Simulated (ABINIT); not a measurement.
# Run report: ZrTiN2, geometry relaxation (part 2 of 3)

Continued. System: ZrTiN2 (P4/mmm, 4 atoms in the cell). Method: Kohn-Sham DFT of a periodic cell, LDA, PseudoDojo NC SR LDA v0.4 stringent, no spin polarisation (ABINIT 10.8.3); cutoff 1142.88 eV, 6×6×4 k-mesh, fermi-dirac of 0.05 eV. The structure derives from a Materials Project entry.

Geometry of the input (Å; fractional positions):
```
3.1587  0.0000  0.0000
0.0000  3.1587  0.0000
0.0000  0.0000  4.4597
Zr 0.0000  0.0000  0.0000
Ti 0.5000  0.5000  0.5000
N  0.5000  0.5000  0.0000
N  0.0000  0.0000  0.5000
```

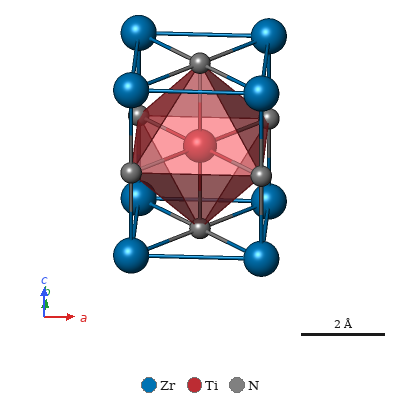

*The starting structure (polyhedral view of the cell of the calculation, seen at an oblique angle; polyhedra are completed across the faces of the cell). An atom can appear more than once, as a periodic image.*

Output, continued:
```
     iter   Etot(hartree)      deltaE(h)  residm     vres2
 ETOT  1  -130.91512219542    -1.309E+02 6.128E+02 9.491E+02
 ETOT  2  -130.64463816056     2.705E-01 2.415E+00 3.604E+03
 ETOT  3  -131.03194755195    -3.873E-01 1.651E+01 7.066E+01
 ETOT  4  -131.03787483397    -5.927E-03 2.832E-02 1.447E+01
 ETOT  5  -131.04080000243    -2.925E-03 3.906E-03 5.249E-01
 ETOT  6  -131.04087347484    -7.347E-05 1.644E-03 5.644E-02
 ETOT  7  -131.04088096830    -7.493E-06 1.197E-03 2.931E-03
 ETOT  8  -131.04088172362    -7.553E-07 6.383E-04 1.554E-04
 ETOT  9  -131.04088180284    -7.923E-08 3.724E-04 9.722E-05
 ETOT 10  -131.04088182538    -2.254E-08 4.393E-04 4.486E-07
 ETOT 11  -131.04088182813    -2.746E-09 1.566E-04 1.138E-07
 ETOT 12  -131.04088182876    -6.329E-10 2.409E-04 1.809E-08
 ETOT 13  -131.04088182892    -1.591E-10 9.908E-05 9.191E-10
 ETOT 14  -131.04088182896    -4.243E-11 1.188E-04 2.615E-09
 ETOT 15  -131.04088182898    -1.273E-11 9.024E-05 1.967E-10
 ETOT 16  -131.04088182898    -9.948E-13 5.615E-05 5.838E-10
 ETOT 17  -131.04088182898    -4.746E-12 8.143E-05 3.844E-11
 ETOT 18  -131.04088182898     1.023E-12 3.924E-05 2.654E-11
 ETOT 19  -131.04088182898     1.137E-13 7.287E-05 2.605E-13

 At SCF step   19       vres2   =  2.60E-13 < tolvrs=  1.00E-12 =>converged.

 Cartesian components of stress tensor (hartree/bohr^3)
  sigma(1 1)=  1.21598691E-04  sigma(3 2)=  0.00000000E+00
  sigma(2 2)=  1.21598691E-04  sigma(3 1)=  0.00000000E+00
  sigma(3 3)=  1.13043875E-04  sigma(2 1)=  0.00000000E+00

--- !ResultsGS
iteration_state: {dtset: 1, itime: 2, icycle: 1, }
comment   : Summary of ground state results
lattice_vectors:
- [  5.8751655,   0.0000000,   0.0000000, ]
- [  0.0000000,   5.8751655,   0.0000000, ]
- [  0.0000000,   0.0000000,   8.2973798, ]
lattice_lengths: [   5.87517,    5.87517,    8.29738, ]
lattice_angles: [ 90.000,  90.000,  90.000, ] # degrees, (23, 13, 12)
lattice_volume:   2.8640539E+02
convergence: {deltae:  1.137E-13, res2:  2.605E-13, residm:  7.287E-05, diffor: null, }
etotal    :  -1.31040882E+02
entropy   :   0.00000000E+00
fermie    :   4.83166896E-01
cartesian_stress_tensor: # hartree/bohr^3
- [  1.21598691E-04,   0.00000000E+00,   0.00000000E+00, ]
- [  0.00000000E+00,   1.21598691E-04,   0.00000000E+00, ]
- [  0.00000000E+00,   0.00000000E+00,   1.13043875E-04, ]
pressure_GPa:  -3.4937E+00
xred      :
- [  0.0000E+00,   0.0000E+00,   0.0000E+00, Zr]
- [  5.0000E-01,   5.0000E-01,   5.0000E-01, Ti]
- [  5.0000E-01,   5.0000E-01,   0.0000E+00,  N]
- [  0.0000E+00,   0.0000E+00,   5.0000E-01,  N]
cartesian_forces: # hartree/bohr
- [ -0.00000000E+00,  -0.00000000E+00,  -0.00000000E+00, ]
- [ -0.00000000E+00,  -0.00000000E+00,  -0.00000000E+00, ]
- [ -0.00000000E+00,  -0.00000000E+00,  -0.00000000E+00, ]
- [ -0.00000000E+00,  -0.00000000E+00,  -0.00000000E+00, ]
force_length_stats: {min:   0.00000000E+00, max:   0.00000000E+00, mean:   0.00000000E+00, }
...

 Integrated electronic density in atomic spheres:
 ------------------------------------------------
 Atom  Sphere_radius  Integrated_density
    1        2.00000          8.46158858
    2        2.00000          9.52474116
    3        2.00000          5.27456356
    4        2.00000          5.18467134

---OUTPUT-----------------------------------------------------------------------

 Cartesian coordinates (xcart) [bohr]
  0.00000000000000E+00  0.00000000000000E+00  0.00000000000000E+00
  2.93758274915254E+00  2.93758274915254E+00  4.14868992280204E+00
  2.93758274915254E+00  2.93758274915254E+00  0.00000000000000E+00
  0.00000000000000E+00  0.00000000000000E+00  4.14868992280204E+00
 Reduced coordinates (xred)
  0.00000000000000E+00  0.00000000000000E+00  0.00000000000000E+00
  5.00000000000000E-01  5.00000000000000E-01  5.00000000000000E-01
  5.00000000000000E-01  5.00000000000000E-01  0.00000000000000E+00
  0.00000000000000E+00  0.00000000000000E+00  5.00000000000000E-01
 Cartesian forces (fcart) [Ha/bohr]; max,rms= 0.00000E+00 0.00000E+00 (free atoms)
 -0.00000000000000E+00 -0.00000000000000E+00 -0.00000000000000E+00
 -0.00000000000000E+00 -0.00000000000000E+00 -0.00000000000000E+00
 -0.00000000000000E+00 -0.00000000000000E+00 -0.00000000000000E+00
 -0.00000000000000E+00 -0.00000000000000E+00 -0.00000000000000E+00
 Gradient of E wrt nuclear positions in reduced coordinates (gred)
  0.00000000000000E+00  0.00000000000000E+00  0.00000000000000E+00
  0.00000000000000E+00  0.00000000000000E+00  0.00000000000000E+00
  0.00000000000000E+00  0.00000000000000E+00  0.00000000000000E+00
  0.00000000000000E+00  0.00000000000000E+00  0.00000000000000E+00
 Scale of Primitive Cell (acell) [bohr]
  5.87516549830507E+00  5.87516549830507E+00  8.29737984560408E+00
 Real space primitive translations (rprimd) [bohr]
  5.87516549830507E+00  0.00000000000000E+00  0.00000000000000E+00
  0.00000000000000E+00  5.87516549830507E+00  0.00000000000000E+00
  0.00000000000000E+00  0.00000000000000E+00  8.29737984560408E+00
 Unitary Cell Volume (ucvol) [Bohr^3]=  2.86405386587728E+02
 Angles (23,13,12)= [degrees]
  9.00000000000000E+01  9.00000000000000E+01  9.00000000000000E+01
 Lengths [Bohr]
  5.87516549830507E+00  5.87516549830507E+00  8.29737984560408E+00
 Stress tensor in cartesian coordinates (strten) [Ha/bohr^3]
  1.21598690580448E-04  0.00000000000000E+00  0.00000000000000E+00
  0.00000000000000E+00  1.21598690580441E-04  0.00000000000000E+00
  0.00000000000000E+00  0.00000000000000E+00  1.13043875074045E-04
 Total energy (etotal) [Ha]= -1.31040881828980E+02

 Difference of energy with previous step (new-old):
           Absolute (Ha)=-4.56271E-03
           Relative     =-3.48196E-05

--- Iteration: ( 3/50) Internal Cycle: (1/1)
--------------------------------------------------------------------------------

---SELF-CONSISTENT-FIELD CONVERGENCE--------------------------------------------

--- !BeginCycle
iteration_state: {dtset: 1, itime: 3, icycle: 1, }
solver: {iscf: 7, nstep: 80, nline: 4, wfoptalg: 0, }
tolerances: {tolvrs: 1.00E-12, }
...

     iter   Etot(hartree)      deltaE(h)  residm     vres2
 ETOT  1  -131.03311481908    -1.310E+02 3.286E+00 6.324E+01
 ETOT  2  -131.00284192412     3.027E-02 9.395E-02 3.399E+02
 ETOT  3  -131.04084111566    -3.800E-02 1.579E-01 9.336E-01
 ETOT  4  -131.04096129113    -1.202E-04 8.930E-02 5.922E-01
 ETOT  5  -131.04108830894    -1.270E-04 1.580E-02 5.909E-03
 ETOT  6  -131.04108956204    -1.253E-06 7.173E-02 6.680E-03
 ETOT  7  -131.04109004360    -4.816E-07 1.337E-02 1.813E-03
 ETOT  8  -131.04109026836    -2.248E-07 8.771E-02 4.300E-05
 ETOT  9  -131.04109027568    -7.320E-09 1.768E-02 4.711E-06
 ETOT 10  -131.04109027642    -7.357E-10 1.011E-01 3.897E-07
 ETOT 11  -131.04109027653    -1.081E-10 2.417E-02 8.181E-09
 ETOT 12  -131.04109027653    -7.617E-12 1.114E-01 9.711E-10
 ETOT 13  -131.04109027654    -4.434E-12 3.226E-02 9.871E-11
 ETOT 14  -131.04109027654    -5.684E-14 1.188E-01 9.106E-11
 ETOT 15  -131.04109027654    -2.842E-14 4.116E-02 4.660E-12
 ETOT 16  -131.04109027654    -1.364E-12 1.226E-01 1.868E-12
 ETOT 17  -131.04109027654    -6.253E-13 5.015E-02 1.601E-13

 At SCF step   17       vres2   =  1.60E-13 < tolvrs=  1.00E-12 =>converged.

 Cartesian components of stress tensor (hartree/bohr^3)
  sigma(1 1)= -8.79006491E-06  sigma(3 2)=  0.00000000E+00
  sigma(2 2)= -8.79006491E-06  sigma(3 1)=  0.00000000E+00
  sigma(3 3)= -1.21890327E-05  sigma(2 1)=  0.00000000E+00

--- !ResultsGS
iteration_state: {dtset: 1, itime: 3, icycle: 1, }
comment   : Summary of ground state results
lattice_vectors:
- [  5.8486287,   0.0000000,   0.0000000, ]
- [  0.0000000,   5.8486287,   0.0000000, ]
- [  0.0000000,   0.0000000,   8.2625494, ]
lattice_lengths: [   5.84863,    5.84863,    8.26255, ]
lattice_angles: [ 90.000,  90.000,  90.000, ] # degrees, (23, 13, 12)
lattice_volume:   2.8263254E+02
convergence: {deltae: -6.253E-13, res2:  1.601E-13, residm:  5.015E-02, diffor: null, }
etotal    :  -1.31041090E+02
entropy   :   0.00000000E+00
fermie    :   4.90510969E-01
cartesian_stress_tensor: # hartree/bohr^3
- [ -8.79006491E-06,   0.00000000E+00,   0.00000000E+00, ]
- [  0.00000000E+00,  -8.79006491E-06,   0.00000000E+00, ]
- [  0.00000000E+00,   0.00000000E+00,  -1.21890327E-05, ]
pressure_GPa:   2.9195E-01
xred      :
- [  0.0000E+00,   0.0000E+00,   0.0000E+00, Zr]
- [  5.0000E-01,   5.0000E-01,   5.0000E-01, Ti]
- [  5.0000E-01,   5.0000E-01,   0.0000E+00,  N]
- [  0.0000E+00,   0.0000E+00,   5.0000E-01,  N]
cartesian_forces: # hartree/bohr
- [ -0.00000000E+00,  -0.00000000E+00,  -0.00000000E+00, ]
- [ -0.00000000E+00,  -0.00000000E+00,  -0.00000000E+00, ]
- [ -0.00000000E+00,  -0.00000000E+00,  -0.00000000E+00, ]
- [ -0.00000000E+00,  -0.00000000E+00,  -0.00000000E+00, ]
force_length_stats: {min:   0.00000000E+00, max:   0.00000000E+00, mean:   0.00000000E+00, }
...

 Integrated electronic density in atomic spheres:
 ------------------------------------------------
 Atom  Sphere_radius  Integrated_density
    1        2.00000          8.48067673
    2        2.00000          9.54048153
    3        2.00000          5.30036116
    4        2.00000          5.20913580

---OUTPUT-----------------------------------------------------------------------

 Cartesian coordinates (xcart) [bohr]
  0.00000000000000E+00  0.00000000000000E+00  0.00000000000000E+00
  2.92431433257595E+00  2.92431433257594E+00  4.13127470069990E+00
  2.92431433257595E+00  2.92431433257594E+00  0.00000000000000E+00
  0.00000000000000E+00  0.00000000000000E+00  4.13127470069990E+00
 Reduced coordinates (xred)
  0.00000000000000E+00  0.00000000000000E+00  0.00000000000000E+00
  5.00000000000000E-01  5.00000000000000E-01  5.00000000000000E-01
  5.00000000000000E-01  5.00000000000000E-01  0.00000000000000E+00
  0.00000000000000E+00  0.00000000000000E+00  5.00000000000000E-01
 Cartesian forces (fcart) [Ha/bohr]; max,rms= 0.00000E+00 0.00000E+00 (free atoms)
 -0.00000000000000E+00 -0.00000000000000E+00 -0.00000000000000E+00
 -0.00000000000000E+00 -0.00000000000000E+00 -0.00000000000000E+00
 -0.00000000000000E+00 -0.00000000000000E+00 -0.00000000000000E+00
 -0.00000000000000E+00 -0.00000000000000E+00 -0.00000000000000E+00
 Gradient of E wrt nuclear positions in reduced coordinates (gred)
  0.00000000000000E+00  0.00000000000000E+00  0.00000000000000E+00
  0.00000000000000E+00  0.00000000000000E+00  0.00000000000000E+00
  0.00000000000000E+00  0.00000000000000E+00  0.00000000000000E+00
  0.00000000000000E+00  0.00000000000000E+00  0.00000000000000E+00
 Scale of Primitive Cell (acell) [bohr]
  5.84862866515189E+00  5.84862866515189E+00  8.26254940139981E+00
 Real space primitive translations (rprimd) [bohr]
  5.84862866515189E+00  0.00000000000000E+00  0.00000000000000E+00
  0.00000000000000E+00  5.84862866515189E+00  0.00000000000000E+00
  0.00000000000000E+00  0.00000000000000E+00  8.26254940139981E+00
 Unitary Cell Volume (ucvol) [Bohr^3]=  2.82632542981057E+02
 Angles (23,13,12)= [degrees]
  9.00000000000000E+01  9.00000000000000E+01  9.00000000000000E+01
 Lengths [Bohr]
  5.84862866515189E+00  5.84862866515189E+00  8.26254940139981E+00
 Stress tensor in cartesian coordinates (strten) [Ha/bohr^3]
 -8.79006490667883E-06  0.00000000000000E+00  0.00000000000000E+00
  0.00000000000000E+00 -8.79006490664760E-06  0.00000000000000E+00
  0.00000000000000E+00  0.00000000000000E+00 -1.21890327320490E-05
 Total energy (etotal) [Ha]= -1.31041090276541E+02

 Difference of energy with previous step (new-old):
           Absolute (Ha)=-2.08448E-04
           Relative     =-1.59071E-06

--- Iteration: ( 4/50) Internal Cycle: (1/1)
--------------------------------------------------------------------------------

---SELF-CONSISTENT-FIELD CONVERGENCE--------------------------------------------

--- !BeginCycle
iteration_state: {dtset: 1, itime: 4, icycle: 1, }
solver: {iscf: 7, nstep: 80, nline: 4, wfoptalg: 0, }
tolerances: {tolvrs: 1.00E-12, }
...

     iter   Etot(hartree)      deltaE(h)  residm     vres2
 ETOT  1  -131.04104878061    -1.310E+02 6.046E-05 3.516E-01
 ETOT  2  -131.04087040847     1.784E-04 1.035E-04 1.926E+00
 ETOT  3  -131.04108973588    -2.193E-04 1.127E-04 7.763E-03
 ETOT  4  -131.04109116153    -1.426E-06 9.826E-05 2.929E-03
 ETOT  5  -131.04109170043    -5.389E-07 9.555E-05 9.080E-05
 ETOT  6  -131.04109170910    -8.670E-09 8.612E-05 6.140E-05
 ETOT  7  -131.04109171477    -5.663E-09 6.397E-05 4.661E-06
 ETOT  8  -131.04109171543    -6.623E-10 7.805E-05 1.370E-08
 ETOT  9  -131.04109171544    -1.202E-11 5.873E-05 1.048E-08
 ETOT 10  -131.04109171544    -2.956E-12 7.067E-05 1.986E-09
 ETOT 11  -131.04109171545    -2.359E-12 4.998E-05 5.262E-11
 ETOT 12  -131.04109171545     9.948E-13 6.294E-05 2.174E-11
 ETOT 13  -131.04109171545    -2.188E-12 4.558E-05 3.625E-12
 ETOT 14  -131.04109171545     1.165E-12 5.492E-05 2.922E-12
 ETOT 15  -131.04109171544     3.809E-12 4.208E-05 1.881E-12
 ETOT 16  -131.04109171545    -3.837E-12 4.651E-05 2.328E-12
 ETOT 17  -131.04109171545    -1.336E-12 3.854E-05 3.462E-13

 At SCF step   17       vres2   =  3.46E-13 < tolvrs=  1.00E-12 =>converged.

 Cartesian components of stress tensor (hartree/bohr^3)
  sigma(1 1)=  7.08989400E-07  sigma(3 2)=  0.00000000E+00
  sigma(2 2)=  7.08989400E-07  sigma(3 1)=  0.00000000E+00
  sigma(3 3)= -1.04915476E-06  sigma(2 1)=  0.00000000E+00

--- !ResultsGS
iteration_state: {dtset: 1, itime: 4, icycle: 1, }
comment   : Summary of ground state results
lattice_vectors:
- [  5.8504302,   0.0000000,   0.0000000, ]
- [  0.0000000,   5.8504302,   0.0000000, ]
- [  0.0000000,   0.0000000,   8.2657974, ]
lattice_lengths: [   5.85043,    5.85043,    8.26580, ]
lattice_angles: [ 90.000,  90.000,  90.000, ] # degrees, (23, 13, 12)
lattice_volume:   2.8291786E+02
convergence: {deltae: -1.336E-12, res2:  3.462E-13, residm:  3.854E-05, diffor: null, }
etotal    :  -1.31041092E+02
entropy   :   0.00000000E+00
fermie    :   4.89949524E-01
cartesian_stress_tensor: # hartree/bohr^3
- [  7.08989400E-07,   0.00000000E+00,   0.00000000E+00, ]
- [  0.00000000E+00,   7.08989400E-07,   0.00000000E+00, ]
- [  0.00000000E+00,   0.00000000E+00,  -1.04915476E-06, ]
pressure_GPa:  -3.6171E-03
xred      :
- [  0.0000E+00,   0.0000E+00,   0.0000E+00, Zr]
- [  5.0000E-01,   5.0000E-01,   5.0000E-01, Ti]
- [  5.0000E-01,   5.0000E-01,   0.0000E+00,  N]
- [  0.0000E+00,   0.0000E+00,   5.0000E-01,  N]
cartesian_forces: # hartree/bohr
- [ -0.00000000E+00,  -0.00000000E+00,  -0.00000000E+00, ]
- [ -0.00000000E+00,  -0.00000000E+00,  -0.00000000E+00, ]
- [ -0.00000000E+00,  -0.00000000E+00,  -0.00000000E+00, ]
- [ -0.00000000E+00,  -0.00000000E+00,  -0.00000000E+00, ]
force_length_stats: {min:   0.00000000E+00, max:   0.00000000E+00, mean:   0.00000000E+00, }
...

 Integrated electronic density in atomic spheres:
 ------------------------------------------------
 Atom  Sphere_radius  Integrated_density
    1        2.00000          8.47639308
    2        2.00000          9.53722377
    3        2.00000          5.29618343
    4        2.00000          5.20460460

---OUTPUT-----------------------------------------------------------------------

 Cartesian coordinates (xcart) [bohr]
  0.00000000000000E+00  0.00000000000000E+00  0.00000000000000E+00
  2.92521509980980E+00  2.92521509980980E+00  4.13289872189255E+00
  2.92521509980980E+00  2.92521509980980E+00  0.00000000000000E+00
  0.00000000000000E+00  0.00000000000000E+00  4.13289872189255E+00
 Reduced coordinates (xred)
  0.00000000000000E+00  0.00000000000000E+00  0.00000000000000E+00
  5.00000000000000E-01  5.00000000000000E-01  5.00000000000000E-01
  5.00000000000000E-01  5.00000000000000E-01  0.00000000000000E+00
  0.00000000000000E+00  0.00000000000000E+00  5.00000000000000E-01
 Cartesian forces (fcart) [Ha/bohr]; max,rms= 0.00000E+00 0.00000E+00 (free atoms)
 -0.00000000000000E+00 -0.00000000000000E+00 -0.00000000000000E+00
 -0.00000000000000E+00 -0.00000000000000E+00 -0.00000000000000E+00
 -0.00000000000000E+00 -0.00000000000000E+00 -0.00000000000000E+00
 -0.00000000000000E+00 -0.00000000000000E+00 -0.00000000000000E+00
 Gradient of E wrt nuclear positions in reduced coordinates (gred)
  0.00000000000000E+00  0.00000000000000E+00  0.00000000000000E+00
  0.00000000000000E+00  0.00000000000000E+00  0.00000000000000E+00
  0.00000000000000E+00  0.00000000000000E+00  0.00000000000000E+00
  0.00000000000000E+00  0.00000000000000E+00  0.00000000000000E+00
 Scale of Primitive Cell (acell) [bohr]
  5.85043019961960E+00  5.85043019961960E+00  8.26579744378511E+00
 Real space primitive translations (rprimd) [bohr]
  5.85043019961960E+00  0.00000000000000E+00  0.00000000000000E+00
  0.00000000000000E+00  5.85043019961960E+00  0.00000000000000E+00
  0.00000000000000E+00  0.00000000000000E+00  8.26579744378511E+00
 Unitary Cell Volume (ucvol) [Bohr^3]=  2.82917859081818E+02
 Angles (23,13,12)= [degrees]
  9.00000000000000E+01  9.00000000000000E+01  9.00000000000000E+01
 Lengths [Bohr]
  5.85043019961960E+00  5.85043019961960E+00  8.26579744378511E+00
 Stress tensor in cartesian coordinates (strten) [Ha/bohr^3]
  7.08989399914733E-07  0.00000000000000E+00  0.00000000000000E+00
  0.00000000000000E+00  7.08989399914733E-07  0.00000000000000E+00
  0.00000000000000E+00  0.00000000000000E+00 -1.04915476245929E-06
 Total energy (etotal) [Ha]= -1.31041091715448E+02

 Difference of energy with previous step (new-old):
           Absolute (Ha)=-1.43891E-06
           Relative     =-1.09806E-08

--- Iteration: ( 5/50) Internal Cycle: (1/1)
```

Cost: the LDA cell relaxation behind this (4 atoms in its input) took 9.9 min of wall time on one thread of Intel Xeon 6975P-C (Granite Rapids). Command: `abinit run.abi > log 2>&1`. The host was shared with other jobs.
